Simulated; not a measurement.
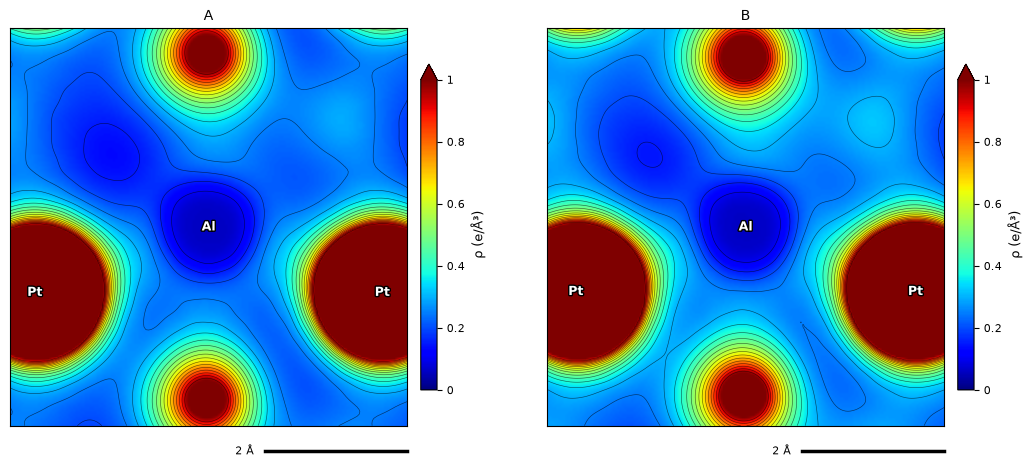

AlPt. The valence charge density (pseudo) of two cells that differ in size, on the (010) plane of each (indices in the axes of the calculation cell), at one length scale and on one colour scale: A has 14.5 Å³ an atom and B 13.6.

Space group P2₁3; a cell that goes back to a database of computed crystals (as listed there, or changed since), not necessarily the ambient phase.

All numbers below come from an electronic-structure code, DFT PBEsol, scalar-relativistic, plane waves, PAW.

In a PAW calculation such maps are meaningful between the atoms, not at the nuclei.

Question: What changes from the larger cell to the smaller?

Answer: From the larger cell to the smaller, the shortest Al–Pt contact goes from 2.60 to 2.55 Å, and the density at its midpoint from 0.4 to 0.45 e/Å³; the pressure goes from −1.3 to 14 GPa.

Timing: of two timed runs behind this (inputs of 8 atoms), the shorter took 7.2 s of wall time and the longer 23 s, on 2 threads of Arm Neoverse V2 or Intel Xeon 6975P-C (Granite Rapids). The hosts were shared, and the program was a development build.
